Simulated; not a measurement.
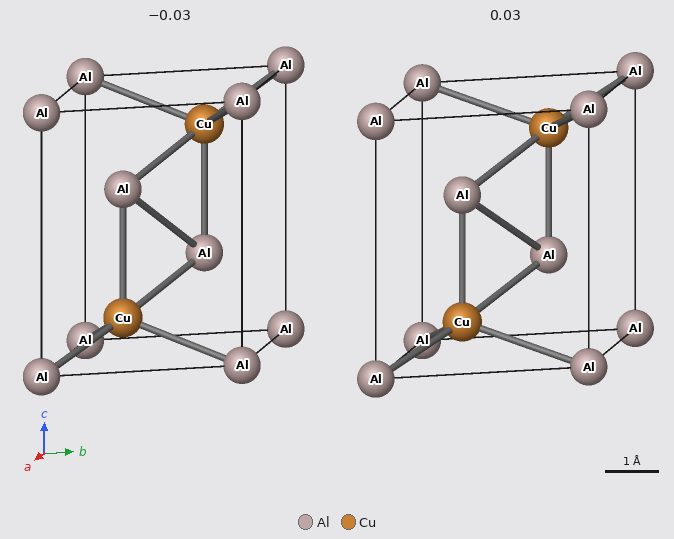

Crystalline Al₃Cu₂ (set up in P-3m1), under biaxial strain in the a–b plane (c and atoms relaxed), with energies (extrapolated to zero smearing) counted from the relaxed crystal, which is the row at zero. The picture shows the first and the last member. Style: ball-and-stick. Shown: the cell of the calculation, slightly off an axis.

Computed with an electronic-structure code: DFT r2SCAN, scalar-relativistic, plane waves, PAW. (plane-wave cutoff 500 eV; k-point mesh 12 × 12 × 8; occupations gaussian; smearing width 0.1 eV; no spin polarisation; force threshold 0.008 eV/Å)

```
strain  energy (meV/atom)  a (Å)  c (Å)
 −0.03              25.17  3.979  5.061
 −0.02              11.14  4.020  5.030
 −0.01                  ?      ?      ?
   0.0               0.00  4.102  4.990
  0.01               2.63  4.143  4.974
  0.02               9.88  4.184  4.956
  0.03              21.14  4.225  4.938
```

Estimate the missing row from the others, and compare with the calculation.

Answer. A parabola through three neighbouring rows (−0.03, −0.02, 0.0) gives, with Lagrange weights, (−0.3333)(25.17) + (1.0000)(11.14) + (0.3333)(0.00) = 2.75 meV/atom. The calculation gives 2.74 meV/atom (a = 4.061 Å, c = 5.007 Å). The estimate is 0.01 meV/atom too high. From the first member to the last: Al–Cu 2.484 → 2.623 Å, Al–Cu 2.441 → 2.558 Å, Al–Al 2.754 → 2.847 Å.

The whole series:

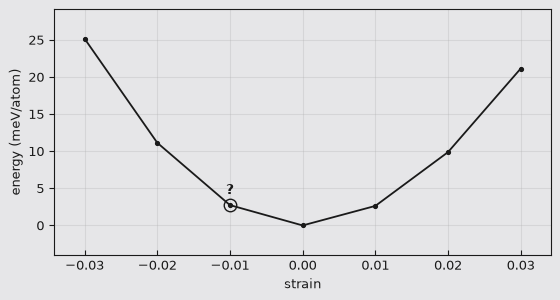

Each member starts from this one structure; whether another phase lies lower wasn't checked.

Wall time of the runs with 5 atoms in the input, where recorded: r2SCAN single point, 60 s on one thread of AMD EPYC 7R43 (Zen 3); r2SCAN cell relaxation (6 runs), 2.2 to 4.1 min each on one thread of Intel Xeon at 2.7 GHz. Launch command: `dft run input.yaml --threads 1 --pin off --max-ram 2560MiB --backend cpu --events-out ev --progress --plain --runs-dir out`. Each time covers all that its run computed. The hosts were shared, and the program was a development build.
